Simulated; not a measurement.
# Geometry relaxation, with input and output: Si₂₄H₅ (part 3 of 4)

Continued. System: Si₂₄H₅ (slab, 29 atoms in the cell). Method: DFT RPBE, scalar-relativistic, plane waves, PAW, spin-polarised; cutoff 420 eV, 6×6×1 k-mesh, Gaussian smearing of 0.05 eV, collinear spins. The structure derives from an entry of the Crystallography Open Database. The input holds or restrains some coordinates.

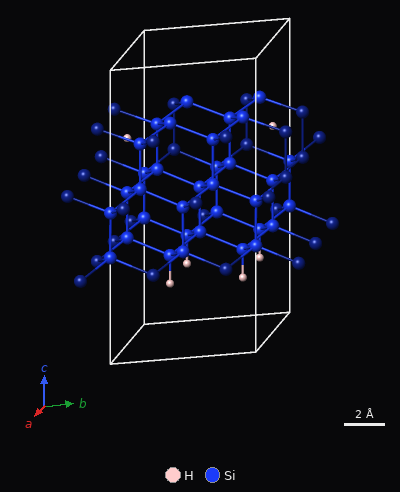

**Figure 1.** The geometry at step 4 of the log (ball-and-stick view of the cell of the calculation, with the vacuum cut short, seen slightly off an axis; neighbours outside the cell are drawn fainter).

Log, continued:
```
SCF iter   1: F=—  HF=-15407.451045 eV  |F-HF|=—  |Δ(HF+E_count)|=         —  Δρ=2.91e-4 (↑2.03e-4 ↓2.91e-4)  dr2=6.99e-4  dr2_m=6.67e-4  M=-1.030 μB ∫|m|=3.210 μB  β_m=1.20  ethr=6.69e-6  p=-0.008 e·Å  D=-1.00e-3 V/Å  ΔV_dip=0.03 eV  dr2_dipole=2.57e-9  V_vac-E_F(+/−)=4.44/4.42 eV  ⟨swp⟩=2.7  Hψ=2220  notcnv=0  defer=334
efield: sawtooth ramp at fractional position 0.9109 (handed on by an earlier solve), width 0.1000; the density the first Hamiltonian is built on has a dipole p = -0.008 e·Å; the dipole correction subtracts the counter field D = -1.00e-3 V/Å, which shifts the + side's vacuum level by +0.03 eV against the − side's; the planar-averaged density in the ramp window peaks in size at 8.4e-7 e/Å³
preconditioner: auto → Resta (q_TF=auto, 1.750 Å⁻¹)  ε∞=2.5  [insulator: Δε(μ)=0.128 eV  Ē_g=7.895 eV  σ=0.050 eV  W_gap=0.53  n_scr=122 (ndim 8)  ℏωp=9.8 eV  f_vac=0.578  D(μ)=0.83/eV (n_scr^D=2)  ε∞_Penn≈2.5  vacuum switching on, ρ_ref=4.5e-3 e/Å³]
spin=Collinear: Resta preconditioning applied to the charge; magnetization (m = ρ↑ − ρ↓) channel mixes plain (no charge-response kernel on spin).
SCF iter   2: F=—  HF=-15407.453300 eV  |F-HF|=—  |Δ(HF+E_count)|=   2.26e-3  Δρ=8.23e-5 (↑7.92e-5 ↓8.23e-5)  dr2=2.77e-4  dr2_m=5.26e-6  M=-1.029 μB ∫|m|=3.211 μB  β_m=1.20  ethr=6.92e-7  p=-0.008 e·Å  D=-1.02e-3 V/Å  ΔV_dip=0.03 eV  dr2_dipole=1.84e-10  V_vac-E_F(+/−)=4.45/4.42 eV  ⟨swp⟩=2.1  Hψ=2009  notcnv=0  defer=334  κ⁻¹=1.0e0(r=1)
density mixer auto → broyden: gapped, with many states about μ (density of states about μ 0.40 of a free-electron gas's, 122 screened modes)
SCF iter   3: F=—  HF=-15407.453321 eV  |F-HF|=—  |Δ(HF+E_count)|=   2.09e-5  Δρ=5.26e-5 (↑5.05e-5 ↓5.26e-5)  dr2=1.11e-4  dr2_m=3.70e-7  M=-1.029 μB ∫|m|=3.211 μB  β_m=1.20  ethr=2.75e-7  p=-0.008 e·Å  D=-1.03e-3 V/Å  ΔV_dip=0.03 eV  dr2_dipole=3.40e-7  V_vac-E_F(+/−)=4.45/4.42 eV  ⟨swp⟩=2.0  Hψ=1282  notcnv=0  defer=334  κ⁻¹=6.4e-2(r=2)
SCF iter   4: F=—  HF=-15407.453323 eV  |F-HF|=—  |Δ(HF+E_count)|=   1.71e-6  Δρ=1.97e-5 (↑1.97e-5 ↓1.70e-5)  dr2=1.54e-5  dr2_m=2.55e-7  M=-1.029 μB ∫|m|=3.210 μB  β_m=1.20  ethr=1.09e-7  p=-0.009 e·Å  D=-1.12e-3 V/Å  ΔV_dip=0.03 eV  dr2_dipole=1.56e-9  V_vac-E_F(+/−)=4.45/4.42 eV  ⟨swp⟩=2.0  Hψ=1024  notcnv=0  defer=334  κ⁻¹=1.3e-2(r=3)
SCF iter   5: F=—  HF=-15407.453588 eV  |F-HF|=—  |Δ(HF+E_count)|=   2.65e-4  Δρ=4.79e-6 (↑4.45e-6 ↓4.79e-6)  dr2=1.60e-6  dr2_m=2.67e-8  M=-1.029 μB ∫|m|=3.210 μB  β_m=1.20  ethr=1.52e-8  p=-0.009 e·Å  D=-1.15e-3 V/Å  ΔV_dip=0.03 eV  dr2_dipole=1.66e-7  V_vac-E_F(+/−)=4.45/4.42 eV  ⟨swp⟩=2.2  Hψ=1329  notcnv=0  defer=334  κ⁻¹=4.2e-3(r=4)
SCF iter   6: F=—  HF=-15407.453588 eV  |F-HF|=—  |Δ(HF+E_count)|=   2.98e-7  Δρ=2.24e-6 (↑2.18e-6 ↓2.24e-6)  dr2=3.55e-7  dr2_m=4.77e-9  M=-1.029 μB ∫|m|=3.210 μB  β_m=1.20  ethr=1.59e-9  p=-0.009 e·Å  D=-1.19e-3 V/Å  ΔV_dip=0.03 eV  dr2_dipole=8.19e-9  V_vac-E_F(+/−)=4.45/4.42 eV  ⟨swp⟩=2.1  Hψ=1335  notcnv=0  defer=334  κ⁻¹=7.0e-4(r=5)
iter 7 did not close the SCF: its close was put off for a magnetic moment that had not settled (scf_convergence_deferred on its scf_iter line)
SCF iter   7: F=-15407.453588 eV  HF=-15407.453588 eV  |F-HF|=6.62e-8  |Δ(HF+E_count)|=   5.90e-8  Δρ=1.30e-6 (↑1.30e-6 ↓1.27e-6)  dr2=9.34e-8  dr2_m=8.89e-10  M=-1.029 μB ∫|m|=3.210 μB  β_m=1.20  ethr=9.90e-11  p=-0.009 e·Å  D=-1.18e-3 V/Å  ΔV_dip=0.03 eV  dr2_dipole=7.16e-10  V_vac-E_F(+/−)=4.45/4.42 eV  ⟨swp⟩=19.4  Hψ=9734  notcnv=0  κ⁻¹=8.9e-5(r=6)
SCF iter   8: F=-15407.453588 eV  HF=-15407.453588 eV  |F-HF|=2.80e-8  |Δ(HF+E_count)|=   5.84e-8  Δρ=6.45e-7 (↑6.45e-7 ↓6.15e-7)  dr2=2.02e-8  dr2_m=4.04e-10  M=-1.029 μB ∫|m|=3.210 μB  ethr=9.25e-11  p=-0.010 e·Å  D=-1.19e-3 V/Å  ΔV_dip=0.03 eV  dr2_dipole=1.04e-11  V_vac-E_F(+/−)=4.45/4.42 eV  ⟨swp⟩=9.4  Hψ=6704  notcnv=0
SCF 4 converged in 8 iterations: F = -15407.453588 eV  dr2 = 2.02e-8
relax step   4: F+E_penalty+E_count = -15407.45358815 eV  Δ(F+E_penalty+E_count) = -1.861e-3 eV  max|allowed force component| = 1.876e-2 eV/Å  Δτ_max = 0.0256 Å  (8 SCF iters, accepted)
WARN: The output density's exchange-correlation potential varies sharply where the density is thin. Do not read a vacuum level from v_tot or v_xc, or from such a field of the output density. On a cell that repeats whose density bears no net charge and no dipole along the vacuum's axis use v_es (v_loc + v_h of the components); under efield.dipole_correction with no amplitude use v_es + v_field, which holds any external_charges[].barrier, or the levels of the report's work_function block, which leave it out; under a non-zero efield.amplitude the vacuum is tilted and has no level; on a cell that repeats and bears such a dipole with no correction it is tilted too, and efield.dipole_correction with no amplitude gives each side of its ramp a level where efield: is served; in a cell that repeats whose density bears a net charge (total_charge, or a fill off its count) it is curved and has none; of a slab under crystal.periodic whose density bears no net charge use v_es, which has a level on each side, short of where the two are joined; of another it falls or rises all the way out and has none; of a slab beside external_charges read slab_vacuum_level instead, which it has where they leave it neutral. The grid or the basis barely resolves most such structure, and the values can differ between equally converged runs; as a rule a tighter scf.convergence.dr2_threshold does not remove it. Where the density itself ripples (under the LDA too) a higher basis.ecutwfc lessens it. The files hold the spikes' plane waves up to the density's cutoff. Files: v_tot_of_output_density and the like, and their columns of v_z.tsv (output.write_potential); v_xc_of_output_density and the like, and their columns of v_comp_z.tsv (output.write_potential_components). Measured: with its Gaussian average of σ = 0.25 Å subtracted twice, the exchange-correlation potential is over 0.1 eV at 637 of the grid points where the equally averaged density (valence and model cores) is under 1e-3 e/Å³, and 0.579 eV at the most among them, at an averaged density of 9.1e-4 e/Å³. The input density's (outcome.potential() and, of a run that writes arrays, v_tot and v_xc) is over 0.1 eV, so measured, at 383 points of its own thin density, 0.576 eV at the most. See output.write_potential in the manual, Limitations
SCF converged after 8 iterations
Stability not checked: this state was not tested for a lower state beside it, because the mixer in use, unlike msr1, does not test its closes by its own steps (another_mixer; see scf.mixing.algorithm and scf.lower_state_search)
Magnetization: -1.0288 μB (49.9856 up, 51.0144 down)
Absolute magnetization: 3.2185 μB (∫|ρ↑−ρ↓|, with the PAW one-centre terms)
Spin contamination: 1.0281 ħ² per cell (⟨S²⟩ above its minimum at these occupations)
Per-site moments (μB) at R_I (Å): [(1.6873446437621167e-5, 0.6146250003035846), (1.687344643762328e-5, 0.6146250003035846), (-0.0016277980914408434, 0.6146250003035846), (1.687344643761247e-5, 0.6146250003035846), (-0.0002955688353933398, 0.6146250003035846), (-0.0002955688353933554, 0.6146250003035846), (-0.0008180373888637807, 0.6146250003035846), (-0.0002955688353933545, 0.6146250003035846), (-0.007021034561897341, 0.9783066373178625), (0.008675890464580624, 0.982743956546136), (-0.007021034561897348, 0.9783066373178625), (-0.0070210345618973505, 0.9783066373178625), (-0.018841893324284105, 0.9783066373178625), (-0.018841893324284084, 0.9783066373178625), (-0.018841893324284074, 0.9783066373178625), (0.025304753436405456, 0.9824665545652114), (-0.04712408949282308, 0.9799620073227802), (-0.0048582179125271656, 0.980237303085461), (-0.004858217912527151, 0.9802373030854613), (-0.004858217912527135, 0.980237303085461), (0.0016653168674390436, 0.9314005523431592), (0.0016653168674390568, 0.9314005523431589), (-0.009578944656539145, 0.9744092922508765), (0.0016653168674389657, 0.9314005523431584), (-0.17343118545506034, 0.9628702681394219), (0.24061481796597858, 0.9760055453591775), (-0.17343118545506073, 0.9628702681394221), (-0.17343118545506, 0.962870268139421), (0.10446623878396478, 0.9314005523431584)]
Free energy (F): -15407.453588 eV
Harris-Foulkes:  -15407.453588 eV  (|F-HF|=2.80e-8)
Internal energy: -15407.452556 eV  (E = F + TS)
E sigma→0 (E₀):  -15407.453072 eV
Entropy (-TS):   -0.001032 eV (-0.036 meV/atom)
Fermi energy:    -0.759165 eV
Dipole field:    D = -0.001186 V/Å  (p = -0.009495 e·Å, saw-weighted, corrected)
Work function:   Φ+ = 4.4506 eV   Φ− = 4.4178 eV
Levels:          The Fermi level and band energies are counted from a zero that moves with the ramp; work functions are not
--- Per-component energies (eV) ---
  E_band       = -582.801827
  E_kinetic    = 1019.535714
  E_local      = -35141.027169  (includes V_loc(G=0)·N_el)
  E_nonlocal   = 614.059367
  E_hartree    = 17071.447360
  E_xc         = -1363.019429
  E_vxc        = -1164.247845  (∫ρ·V_xc dr)
  E_paw        = -12377.925553  (= ΣΔE_a)
  E_vpaw       = -54.087778  (= ΣTr[D̂ρ^β])
  E_aug_tail   = -0.005869  (compensation charges beyond the density's cutoff)
  E_efield     = 0.000006  (sawtooth field / dipole correction)
  E_vefield    = 0.075238  (∫n·V_field dr)
  E_ewald      = 14770.058613
  E_core_change = -0.575596  (= ΣΔE_core)
  E_smearing   = -0.001032  (= −TS)
  E_closure    = 0.000000  (closes the sum)
  Σ components = -15407.453588   (vs F -15407.453588, Δ=0.00e0)
--- Forces (eV/Å), atoms counted from 1 ---
  atom   1  H      0.00000000     0.00069853    -0.26529959
  atom   2  H      0.00060494    -0.00034926    -0.26529959
  atom   3  H      0.00000000     0.00000000    -0.27146948
  atom   4  H     -0.00060494    -0.00034926    -0.26529959
  atom   5  Si     0.00000000     0.00542844     0.50349278
  atom   6  Si     0.00470117    -0.00271422     0.50349278
  atom   7  Si     0.00000000     0.00000000     0.45709819
  atom   8  Si    -0.00470117    -0.00271422     0.50349278
  atom   9  Si    -0.03704514    -0.02138802    -0.26596675
  atom  10  Si     0.00000000     0.00000000    -0.10071981
  atom  11  Si     0.03704514    -0.02138802    -0.26596675
  atom  12  Si     0.00000000     0.04277605    -0.26596675
  atom  13  Si     0.00690912    -0.00398898    -0.00152635
  atom  14  Si     0.00000000     0.00797796    -0.00152635
  atom  15  Si    -0.00690912    -0.00398898    -0.00152635
  atom  16  Si     0.00000000     0.00000000     0.01270253
  atom  17  Si     0.00000000     0.00000000    -0.00881644
  atom  18  Si    -0.00960465    -0.00554525    -0.00630895
  atom  19  Si     0.00000000     0.01109049    -0.00630895
  atom  20  Si     0.00960465    -0.00554525    -0.00630895
  atom  21  Si     0.00000000     0.00062870     0.00662801
  atom  22  Si     0.00054447    -0.00031435     0.00662801
  atom  23  Si    -0.00000000     0.00000000    -0.01875547
  atom  24  Si    -0.00054447    -0.00031435     0.00662801
  atom  25  Si     0.01051894     0.00607311     0.00747882
  atom  26  Si     0.00000000     0.00000000    -0.00694444
  atom  27  Si    -0.01051894     0.00607311     0.00747882
  atom  28  Si     0.00000000    -0.01214623     0.00747882
  atom  29  H     -0.00000000     0.00000000     0.00142914
  max |Σ_I F_I| component: 1.81e-5 eV/Å
--- Band table (eV; the first three rows and the last of 14) ---
  k-point 0 ↑: bands = ["-12.4172", "-11.7790", "-10.8421", "-10.2312", "-10.2267", "-10.2267", "-9.8184", "-9.8184", "-9.7828", "-9.1242", "-9.1062", "-9.1062", "-8.4345", "-8.1173", "-8.1173", "-7.7792", "-7.4760", "-7.4760", "-7.4141", "-7.3388", "-7.3388", "-7.2114", "-5.4754", "-4.9277", "-4.9124", "-4.9124", "-3.9099", "-3.8909", "-3.8909", "-3.5730", "-3.5113", "-3.5113", "-3.5011", "-3.1735", "-3.1483", "-3.1483", "-2.9888", "-2.9725", "-2.9725", "-2.3377", "-2.3377", "-2.3372", "-2.2682", "-1.9614", "-1.9614", "-1.5707", "-1.5707", "-1.1461", "-1.0987", "-1.0987", "-0.6252", "-0.6252", "-0.2170", "0.1731", "0.1731", "0.4337", "0.7402", "0.7667", "0.7667", "0.9630", "1.0159", "1.0159", "1.1580", "1.2948", "1.4560", "1.4560", "1.7415", "2.0320", "2.0320", "2.4362", "2.4362", "2.5493", "2.5798", "2.5798", "2.6608", "2.6608", "2.7695", "3.1276", "3.2568", "3.2568"]
  k-point 1 ↑: bands = ["-12.3392", "-11.7029", "-10.7735", "-10.6056", "-10.3003", "-10.2888", "-10.0463", "-9.8169", "-9.8004", "-9.2220", "-9.0776", "-9.0740", "-8.2833", "-8.0907", "-7.9793", "-7.7466", "-7.5081", "-7.3797", "-7.1875", "-7.1452", "-7.0812", "-6.7114", "-5.4579", "-4.9666", "-4.9288", "-4.9151", "-4.2043", "-3.9716", "-3.9516", "-3.9040", "-3.7369", "-3.6298", "-3.5039", "-3.4380", "-3.1983", "-3.0915", "-2.9233", "-2.9177", "-2.9088", "-2.7487", "-2.6916", "-2.6011", "-2.2752", "-2.1674", "-2.1446", "-1.8576", "-1.7128", "-1.6768", "-1.2020", "-1.0727", "-0.5522", "-0.5510", "-0.1373", "0.3588", "0.6898", "0.7346", "0.9977", "1.1200", "1.1332", "1.1992", "1.2387", "1.3481", "1.5049", "1.5362", "1.7362", "1.8048", "1.8408", "2.2170", "2.3057", "2.3958", "2.5756", "2.6134", "2.6436", "2.6576", "2.7080", "2.8848", "2.9348", "2.9618", "3.0073", "3.2951"]
  k-point 2 ↑: bands = ["-12.1078", "-11.4855", "-11.1933", "-10.6211", "-10.5088", "-10.3857", "-10.3854", "-9.8486", "-9.8396", "-9.6606", "-9.0198", "-9.0173", "-8.1249", "-8.0464", "-7.5341", "-7.4419", "-7.3317", "-7.1288", "-6.8336", "-6.7307", "-6.5995", "-5.7888", "-5.4614", "-5.1406", "-4.9181", "-4.8706", "-4.7192", "-4.2804", "-4.2707", "-4.1219", "-4.0569", "-3.8408", "-3.8269", "-3.7915", "-3.5135", "-3.3920", "-3.3521", "-3.2418", "-2.9736", "-2.9021", "-2.7950", "-2.7809", "-2.7214", "-2.6056", "-2.5305", "-2.0913", "-2.0488", "-1.5022", "-1.4778", "-1.0546", "-0.4730", "-0.4298", "-0.0289", "0.6046", "1.1032", "1.2403", "1.3432", "1.3441", "1.4378", "1.6564", "1.8385", "1.8642", "2.0018", "2.1215", "2.1703", "2.2537", "2.4560", "2.6671", "2.6949", "2.7467", "2.8327", "2.8834", "3.0963", "3.1900", "3.2161", "3.2669", "3.2926", "3.3737", "3.4206", "3.5089"]
  k-point 6 ↓: bands = ["-11.6385", "-11.5230", "-11.4602", "-10.9999", "-10.8742", "-10.7739", "-10.0132", "-9.9714", "-9.8925", "-9.4883", "-9.4416", "-8.9080", "-8.3543", "-7.5982", "-7.5348", "-7.3047", "-7.2526", "-7.2444", "-6.1296", "-6.0387", "-6.0165", "-5.7395", "-5.1798", "-5.1398", "-5.0696", "-5.0375", "-4.7911", "-4.5469", "-4.5320", "-4.5085", "-4.2678", "-4.2650", "-4.1638", "-4.0762", "-3.7961", "-3.4840", "-3.4199", "-3.2407", "-3.1781", "-3.0923", "-3.0049", "-2.9474", "-2.9284", "-2.9232", "-2.9158", "-2.7563", "-2.6260", "-2.5791", "-1.3734", "-1.0504", "-0.9525", "-0.1376", "0.2463", "1.6311", "1.6605", "1.6846", "1.7404", "1.9012", "1.9214", "1.9233", "1.9575", "2.0863", "2.5148", "2.5254", "2.6105", "2.6232", "2.6423", "2.9177", "2.9638", "2.9764", "3.0528", "3.1405", "3.1551", "3.2499", "3.3320", "3.3499", "3.3662", "3.3929", "3.4176", "3.5261"]
--- Relaxed structure (4 steps of the walk, 4 accepted, 0 SCFs on fresh bases) ---
  F+E_penalty+E_count = -15407.45358815 eV   max|allowed force component| = 1.876e-2 eV/Å
  atoms:
    - { symbol: H, position: [0.6666666666666667, 0.33333333333333326, 0.30755616159999993] }
    - { symbol: H, position: [0.6666666666666666, 0.8333333333333331, 0.30755616159999993] }
    - { symbol: H, position: [0.16666666666666669, 0.33333333333333326, 0.30755616159999993] }
    - { symbol: H, position: [0.16666666666666666, 0.8333333333333331, 0.30755616159999993] }
    - { symbol: Si, position: [0.6666666666666667, 0.33333333333333326, 0.3614689475999999] }
    - { symbol: Si, position: [0.6666666666666666, 0.8333333333333331, 0.3614689475999999] }
    - { symbol: Si, position: [0.16666666666666669, 0.33333333333333326, 0.3614689475999999] }
    - { symbol: Si, position: [0.16666666666666666, 0.8333333333333331, 0.3614689475999999] }
    - { symbol: Si, position: [0.49999999999999994, 0.4999999999999999, 0.3902032514] }
    - { symbol: Si, position: [0.5, -4.9768618344847814e-17, 0.3902032514] }
    - { symbol: Si, position: [0.0, 0.4999999999999999, 0.3902032514] }
    - { symbol: Si, position: [3.477422692043336e-17, -4.9768618344847814e-17, 0.3902032514] }
    - { symbol: Si, position: [0.0008731838909492584, 0.49912681610905063, 0.47601588036017106] }
    - { symbol: Si, position: [0.0008731838909492991, 0.0017463677818984789, 0.47601588036017106] }
    - { symbol: Si, position: [0.4982536322181015, 0.49912681610905063, 0.47601588036017106] }
    - { symbol: Si, position: [0.5, -4.9768618344847814e-17, 0.4768686504987918] }
    - { symbol: Si, position: [0.8333333333333333, 0.6666666666666665, 0.5027414480068443] }
    - { symbol: Si, position: [0.834137540980065, 0.16706877049003246, 0.5049676743896536] }
    - { symbol: Si, position: [0.3329312295099675, 0.6658624590199349, 0.5049676743896536] }
    - { symbol: Si, position: [0.33293122950996756, 0.16706877049003246, 0.5049676743896536] }
    - { symbol: Si, position: [0.3337875294720806, 0.6675750589441611, 0.5918976038508944] }
    - { symbol: Si, position: [0.3337875294720807, 0.16621247052791924, 0.5918976038508944] }
    - { symbol: Si, position: [0.8333333333333333, 0.6666666666666665, 0.5889510762844364] }
    - { symbol: Si, position: [0.8324249410558384, 0.16621247052791924, 0.5918976038508944] }
    - { symbol: Si, position: [0.1667900616445296, 0.8333950308222646, 0.615318852381683] }
    - { symbol: Si, position: [0.16666666666666669, 0.33333333333333326, 0.6181284150921506] }
    - { symbol: Si, position: [0.6666049691777352, 0.8333950308222646, 0.615318852381683] }
    - { symbol: Si, position: [0.6666049691777353, 0.3332099383554703, 0.615318852381683] }
    - { symbol: H, position: [0.49999999999999994, 0.9999999999999999, 0.5816293528422732] }
--- Löwdin populations: 29 sites ---
  site symbol       q [e]    m [muB]
     0      H      1.0464     0.0001
     1      H      1.0464     0.0001
     2      H      1.0476    -0.0027
     3      H      1.0464     0.0001
     4     Si      3.8461    -0.0031
     5     Si      3.8461    -0.0031
     6     Si      3.8494    -0.0083
     7     Si      3.8461    -0.0031
     8     Si      3.9778    -0.0133
     9     Si      3.9768     0.0175
    10     Si      3.9778    -0.0133
    11     Si      3.9778    -0.0133
    12     Si      3.9717    -0.0391
    13     Si      3.9717    -0.0391
    14     Si      3.9717    -0.0391
    15     Si      3.9759     0.0550
    16     Si      3.9472    -0.1041
    17     Si      3.9417    -0.0063
    18     Si      3.9417    -0.0063
    19     Si      3.9417    -0.0063
    20     Si      3.9320     0.0055
    21     Si      3.9320     0.0055
    22     Si      3.9935     0.0331
    23     Si      3.9320     0.0055
    24     Si      3.9167    -0.5908
    25     Si      4.0152     0.7840
    26     Si      3.9167    -0.5908
    27     Si      3.9167    -0.5908
    28      H      1.0663     0.1429
  spilling = 0.012185 (of n_electrons = 101.000000)
```

The RPBE relaxation behind this (29 atoms in its input) took 11 min (wall time) on 2 threads of Arm Neoverse V1, with a peak memory of 2.5 GiB. Launch command: `dft run input.yaml --threads 2 --pin off --max-ram 5120MiB --backend cpu --events-out ev --progress --plain --runs-dir out`. The host was shared, so the time is rough. The program was a development build.
